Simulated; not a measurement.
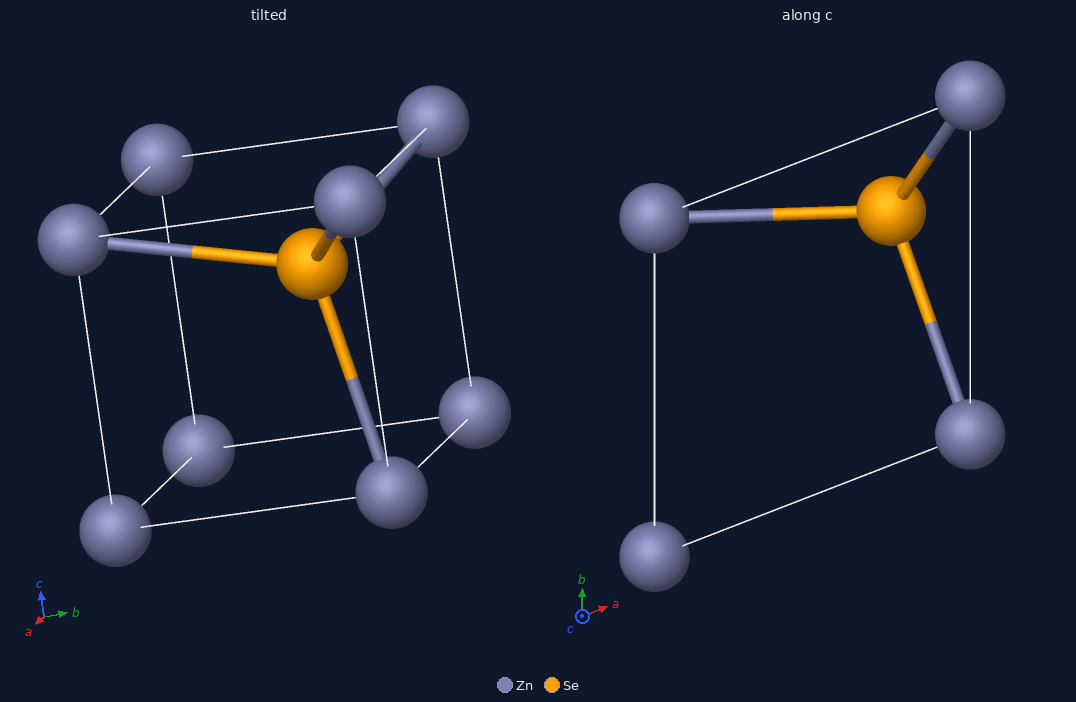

A ball-and-stick rendering, viewed slightly off an axis and along the c axis. The parallelepiped is the simulation cell.

The program read this input:
```yaml
crystal:
  lattice:
    - [0.0, 2.814615174, 2.814615174]
    - [2.644587174, 0.0, 2.814615174]
    - [2.644587174, 2.814615174, 0.0]
  atoms:
    - { symbol: Zn, position: [0.0, 0.0, 0.0] }
    - { symbol: Se, position: [0.75, 0.75, 0.75] }
basis:
  ecutwfc: 420
kpoints:
  mp_grid: { grid: [8, 8, 8] }
hamiltonian:
  xc: pbesol
scf:
  occupations: { method: gaussian, width: 0.02 }
output:
  forces: true
  stress: true
  eigenvalues: true
  populations: true
```
Run as:
```sh
dft run input.yaml --threads 1 --pin off --max-ram 1331MiB --backend cpu --events-out ev --progress --plain --runs-dir out
```

Setup: unnamed code, DFT PBEsol, scalar-relativistic, plane waves, PAW; an energy cutoff of 420 eV, an 8×8×8 sampling of the Brillouin zone, Gaussian smearing of 0.02 eV, no spin polarisation.

**What does the calculation say: metal or gapped?**

A semiconductor at this level, with a gap of 1.35 eV on the k-mesh (the true edges may lie between mesh points, so the gap can be somewhat smaller).

**How far is the cell from zero pressure?**

The computed pressure is 4.8 GPa (compressed: it would expand). The stress isn't hydrostatic: its largest component is 6.0 GPa in size.

It goes back to a structure as deposited in the Crystallography Open Database. The cell was then strained or its atoms displaced on purpose. It went into a calculation with the program.

At this level of theory the cell isn't at rest (compressed, at 5 GPa), so its distances can differ from those at equilibrium, the more so the softer the solid.

The PBEsol single point behind this (2 atoms in its input) needed 6 s (wall time) on one thread (processor not recorded). The program was a development build.
